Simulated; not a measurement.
# MoS2: geometry relaxation (part 3 of 3)

MoS2 (3 atoms in the cell); DFT PBE, scalar-relativistic, plane waves, PAW, no spin polarisation; cutoff 420 eV, 12×12×12 k-mesh, Gaussian smearing of 0.02 eV. The structure derives from a Materials Project entry.

Geometry of the input (Å; fractional positions):
```
1.5922  0.9192  6.4821
-1.5922  0.9192  6.4821
0.0000  -1.8385  6.4821
Mo 0.9998  0.9998  0.9998
S  0.4129  0.4129  0.4129
S  0.2533  0.2533  0.2533
```

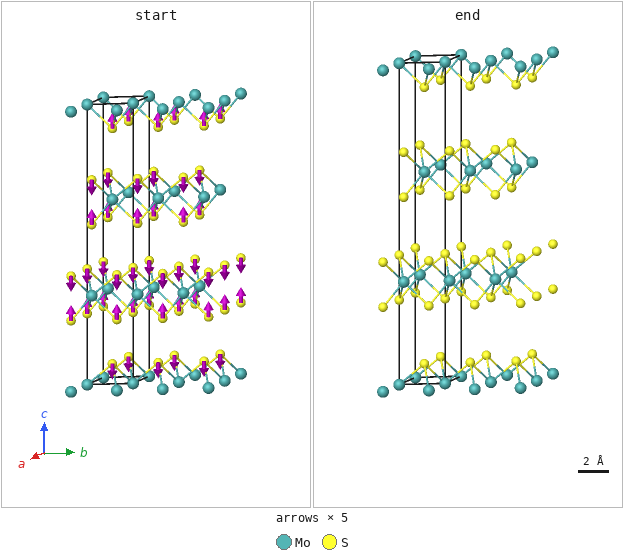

**Figure 1.** Before (left) and after (right) the relaxation, at one scale (ball-and-stick view of the cell 3 times as large as that of the calculation, set on its symmetry axes, repeated 2 × 3 × 1, seen slightly off an axis). The pink arrows give the displacements (without the part carried along by the change of the cell), magnified 5 times. Over 10 geometry steps the energy falls by 17.2 meV per cell of the calculation. Largest force component: 0.16 eV/Å at the start, 0.0007 eV/Å at the end. Pressure: 1.36 GPa at the start and 0.00 GPa at the end. 1 further SCF at an unchanged geometry re-selected the plane-wave basis for the new cell. The largest moves relative to the cell, 0.22 Å, are those of S2 and S3. Mo stays in place. The drawn cell changes as follows: a = b 3.184 → 3.185 Å (0.0 %), c 19.446 → 22.315 Å (+14.8 %); the volume changes by +14.8 %. Among the contacts that change: Mo1–S2 2.406 → 2.413 Å. The space group stays R3m (No. 160). The energy change given includes the shifts at the re-selections in mid-walk, which come without any move. A last SCF at the same geometry on a re-selected plane-wave basis shifts the energy by −0.3 meV per cell of the calculation. (Atoms are counted from 1 in the order of the input.)

```
basis re-selected at this cell: Δ(F+E_penalty+E_count) = -2.600e-4 eV, ΔP = -0.004 GPa vs the last step (what re-selecting the basis moved, of the pressure what is left beyond the Pulay correction that the steps carried, after the strain that the cell walked since its last selection, with what the two solves' SCF thresholds leave and, on support functions, any second-order correction that the steps lacked; it is no measure of the basis error at this ecutwfc). The dense FFT grid was sized anew with the basis: this SCF ran on 24×54×24 points, the steps before it on 24×50×24, so part of this shift can come from that change (see relax.cell in the input reference). This SCF's stress stands 6.85e-3 GPa from its target on what of the cell is left free (relax.cell.stress_tol is 5.00e-2 GPa) and its largest allowed force component is 7.04e-4 eV/Å (relax.f_tol is 5.00e-3 eV/Å): within both
SCF converged after 7 iterations
Free energy (F): -6762.820493 eV
Harris-Foulkes:  -6762.820493 eV  (|F-HF|=1.73e-11)
Internal energy: -6762.820493 eV  (E = F + TS)
E sigma→0 (E₀):  -6762.820493 eV
Fermi energy:    8.249104 eV
--- Per-component energies (eV) ---
  E_band       = -231.249915
  E_kinetic    = 654.894090
  E_local      = -2938.560843  (includes V_loc(G=0)·N_el)
  E_nonlocal   = 199.064645
  E_hartree    = 1205.489010
  E_xc         = -378.046433
  E_vxc        = -404.358051  (∫ρ·V_xc dr)
  E_paw        = -4401.470413  (= ΣΔE_a)
  E_vpaw       = -153.267773  (= ΣTr[D̂ρ^β])
  E_aug_tail   = 0.000043  (compensation charges beyond the density's cutoff)
  E_ewald      = -1104.190592
  E_smearing   = -0.000000  (= −TS)
  E_closure    = 0.000000  (closes the sum)
  Σ components = -6762.820493   (vs F -6762.820493, Δ=0.00e0)
--- Forces (eV/Å), atoms counted from 1 ---
  atom   1  Mo     0.00000000    -0.00000000     0.00002401
  atom   2  S      0.00000000     0.00000000     0.00067849
  atom   3  S      0.00000000    -0.00000000    -0.00070472
  max |Σ_I F_I| component: 2.23e-6 eV/Å
--- Stress (GPa, compression-positive) ---
       -0.006847      -0.000000      -0.000000
       -0.000000      -0.006847       0.000000
       -0.000000       0.000000       0.006240
  P = ⅓ Tr σ = -0.0025 GPa (-0.025 kbar)
--- Band table (eV; the first three rows and the last of 189) ---
  k-point 0: bands = ["-53.5526", "-27.6872", "-27.4829", "-27.4829", "-6.7644", "-5.4336", "1.6484", "4.7127", "4.7127", "5.8153", "5.8153", "5.8465", "7.1407", "10.0712", "10.0712", "10.3260", "10.3260"]
  k-point 1: bands = ["-53.5501", "-27.6823", "-27.5082", "-27.4887", "-6.6623", "-5.3926", "1.7664", "4.4852", "4.8193", "5.1847", "5.6529", "6.3020", "7.1189", "9.9565", "10.0070", "10.2114", "10.2494"]
  k-point 2: bands = ["-53.5434", "-27.6688", "-27.5768", "-27.5044", "-6.3719", "-5.2761", "2.0658", "3.9613", "4.4947", "5.1168", "5.2701", "6.3806", "6.9592", "9.5031", "9.9446", "9.9564", "10.6570"]
  k-point 188: bands = ["-53.5526", "-27.6872", "-27.4829", "-27.4829", "-6.7459", "-5.4676", "1.8082", "4.7120", "4.7120", "5.2855", "5.8166", "5.8166", "7.5237", "10.0768", "10.0768", "10.3181", "10.3181"]
--- Relaxed structure (11 steps of the walk, 11 accepted, 2 SCFs on fresh bases) ---
  F+E_penalty+E_count = -6762.82049333 eV   max|allowed force component| = 7.040e-4 eV/Å   (the final SCF, on the basis selected at the relaxed cell)
  cell:  # Å, volume = 65.3542 Å³
    - [1.5925883270832024, 0.9194812993497428, 7.438331691783335]
    - [-1.592588327083202, 0.9194812993497428, 7.438331691783335]
    - [1.5826800186459958e-16, -1.8389625986994855, 7.438331691783335]
  atoms:
    - { symbol: Mo, position: [0.9997777585520651, 0.9997777585520652, 0.9997777585520651] }
    - { symbol: S, position: [0.40313308922292007, 0.40313308922292007, 0.40313308922292007] }
    - { symbol: S, position: [0.26309015222501486, 0.2630901522250148, 0.26309015222501486] }
```

**Trajectory as extended XYZ (Å, eV, eV/Å), 13 frames, from step=1 to step=13**
```
3
Lattice="1.5922 0.9192 6.4821 -1.5922 0.9192 6.4821 0.0000 -1.8385 6.4821" Properties=species:S:1:pos:R:3:forces:R:3 step=1 energy=-6762.80308 pressure_GPa=1.36
Mo    0.0000    0.0000   19.4419    0.0000   0.0000  -0.0018
S     0.0000    0.0000    8.0300    0.0000   0.0000   0.1594
S     0.0000    0.0000    4.9257    0.0000   0.0000  -0.1576
3
Lattice="1.5935 0.9200 6.6291 -1.5935 0.9200 6.6291 0.0000 -1.8401 6.6291" Properties=species:S:1:pos:R:3:forces:R:3 step=2 energy=-6762.81083 pressure_GPa=0.07
Mo    0.0000    0.0000   19.8827    0.0000   0.0000   0.0016
S     0.0000    0.0000    8.1872    0.0000   0.0000  -0.0405
S     0.0000    0.0000    5.0622    0.0000   0.0000   0.0388
3
Lattice="1.5968 0.9219 6.8282 -1.5968 0.9219 6.8282 0.0000 -1.8438 6.8282" Properties=species:S:1:pos:R:3:forces:R:3 step=3 energy=-6762.81542 pressure_GPa=-0.19
Mo    0.0000    0.0000   20.4800    0.0000   0.0000   0.0016
S     0.0000    0.0000    8.3822    0.0000   0.0000   0.0093
S     0.0000    0.0000    5.2652    0.0000   0.0000  -0.0109
3
Lattice="1.5897 0.9178 7.1028 -1.5897 0.9178 7.1028 0.0000 -1.8356 7.1028" Properties=species:S:1:pos:R:3:forces:R:3 step=4 energy=-6762.81804 pressure_GPa=0.46
Mo    0.0000    0.0000   21.3037    0.0000   0.0000  -0.0012
S     0.0000    0.0000    8.6606    0.0000   0.0000   0.0316
S     0.0000    0.0000    5.5355    0.0000   0.0000  -0.0305
3
Lattice="1.5922 0.9193 7.1271 -1.5922 0.9193 7.1271 0.0000 -1.8386 7.1271" Properties=species:S:1:pos:R:3:forces:R:3 step=5 energy=-6762.81840 pressure_GPa=0.19
Mo    0.0000    0.0000   21.3765    0.0000   0.0000  -0.0006
S     0.0000    0.0000    8.6833    0.0000   0.0000   0.0294
S     0.0000    0.0000    5.5613    0.0000   0.0000  -0.0289
3
Lattice="1.5927 0.9196 7.1635 -1.5927 0.9196 7.1635 0.0000 -1.8391 7.1635" Properties=species:S:1:pos:R:3:forces:R:3 step=6 energy=-6762.81844 pressure_GPa=-0.09
Mo    0.0000    0.0000   21.4856    0.0000   0.0000   0.0009
S     0.0000    0.0000    8.7221    0.0000   0.0000  -0.0205
S     0.0000    0.0000    5.5953    0.0000   0.0000   0.0198
3
Lattice="1.5927 0.9195 7.1639 -1.5927 0.9195 7.1639 0.0000 -1.8391 7.1639" Properties=species:S:1:pos:R:3:forces:R:3 step=7 energy=-6762.81846 pressure_GPa=0.01
Mo    0.0000    0.0000   21.4869    0.0000   0.0000  -0.0002
S     0.0000    0.0000    8.7213    0.0000   0.0000   0.0017
S     0.0000    0.0000    5.5969    0.0000   0.0000  -0.0015
3
Lattice="1.5927 0.9195 7.1639 -1.5927 0.9195 7.1639 0.0000 -1.8391 7.1639" Properties=species:S:1:pos:R:3:forces:R:3 step=8 energy=-6762.81990 pressure_GPa=0.04
Mo    0.0000    0.0000   21.4869    0.0000   0.0000  -0.0002
S     0.0000    0.0000    8.7213    0.0000   0.0000   0.0017
S     0.0000    0.0000    5.5969    0.0000   0.0000  -0.0015
3
Lattice="1.5928 0.9196 7.2753 -1.5928 0.9196 7.2753 0.0000 -1.8392 7.2753" Properties=species:S:1:pos:R:3:forces:R:3 step=9 energy=-6762.82020 pressure_GPa=0.04
Mo    0.0000    0.0000   21.8211    0.0000   0.0000   0.0001
S     0.0000    0.0000    8.8323    0.0000   0.0000   0.0096
S     0.0000    0.0000    5.7087    0.0000   0.0000  -0.0097
3
Lattice="1.5926 0.9195 7.3889 -1.5926 0.9195 7.3889 0.0000 -1.8390 7.3889" Properties=species:S:1:pos:R:3:forces:R:3 step=10 energy=-6762.82026 pressure_GPa=0.06
Mo    0.0000    0.0000   22.1618    0.0000   0.0000   0.0000
S     0.0000    0.0000    8.9458    0.0000   0.0000   0.0135
S     0.0000    0.0000    5.8222    0.0000   0.0000  -0.0135
3
Lattice="1.5926 0.9195 7.4008 -1.5926 0.9195 7.4008 0.0000 -1.8390 7.4008" Properties=species:S:1:pos:R:3:forces:R:3 step=11 energy=-6762.82026 pressure_GPa=0.00
Mo    0.0000    0.0000   22.1975    0.0000   0.0000  -0.0001
S     0.0000    0.0000    8.9584    0.0000   0.0000  -0.0002
S     0.0000    0.0000    5.8333    0.0000   0.0000   0.0002
3
Lattice="1.5926 0.9195 7.4383 -1.5926 0.9195 7.4383 0.0000 -1.8390 7.4383" Properties=species:S:1:pos:R:3:forces:R:3 step=12 energy=-6762.82023 pressure_GPa=0.00
Mo    0.0000    0.0000   22.3100    0.0000   0.0000   0.0000
S     0.0000    0.0000    8.9959    0.0000   0.0000   0.0007
S     0.0000    0.0000    5.8709    0.0000   0.0000  -0.0008
3
Lattice="1.5926 0.9195 7.4383 -1.5926 0.9195 7.4383 0.0000 -1.8390 7.4383" Properties=species:S:1:pos:R:3:forces:R:3 step=13 energy=-6762.82049 pressure_GPa=-0.00
Mo    0.0000    0.0000   22.3100    0.0000   0.0000   0.0000
S     0.0000    0.0000    8.9959    0.0000   0.0000   0.0007
S     0.0000    0.0000    5.8709    0.0000   0.0000  -0.0007
```

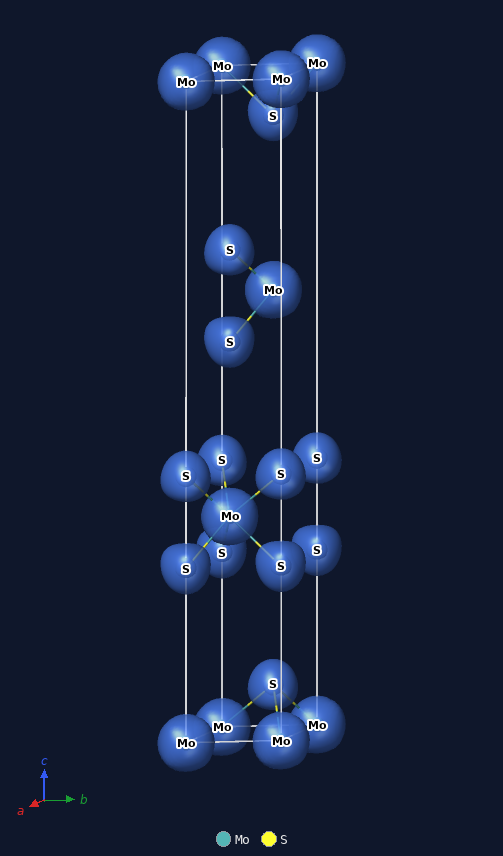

**Figure 2.** Isosurface of the valence pseudo-density at 0.8 e/Å³ (blue), seen slightly off an axis. Sticks mark near contacts. The outline is the cell set on symmetry axes. At this value the density breaks into separate islands; it holds about 55 % of the electrons treated as valence (semicore included). It is pinched off along the Mo–S (2.41 Å) contacts. On the grid the lowest density along these lines, outside the cores, is 0.6 e/Å³ (Mo–S, 2.41 Å). The plotted fields are those of the smooth pseudo-waves, so they aren't physical inside the PAW spheres.

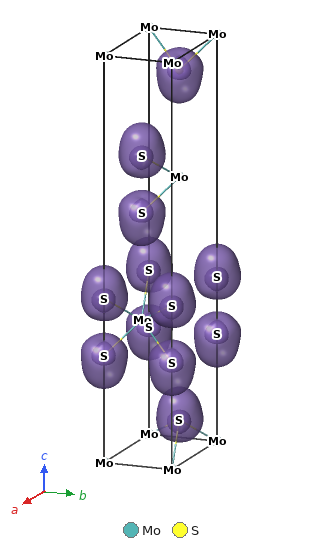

**Figure 3.** Isosurface of the electron localisation function at 0.7 (purple), seen at an oblique angle. Core shells and regions of very low density are left out. Sticks mark near contacts. The outline is the cell set on symmetry axes. Values along some short contacts: Mo–S (2.41 Å): the ELF is about 0.45 at the midpoint.

**Results in brief**

| quantity | value |
| --- | --- |
| outcome | converged |
| space group (tolerance 0.01 Å) | R3m (160) |
| electrons treated | 26 |
| free energy | −6762.8205 eV |
| Fermi energy | 8.249 eV |
| gap on the k-point mesh | 1.45 eV |
| pressure | 0.00 GPa |
| final volume | 65.35 Å³ |
| largest force (length of the vector) at the end | 0.001 eV/Å |
| final cell | a = 7.662 Å, b = 7.662 Å, c = 7.662 Å, α = 23.99°, β = 23.99°, γ = 23.99° |
| wall time | 5.3 min |
| peak memory | 0.51 GiB |
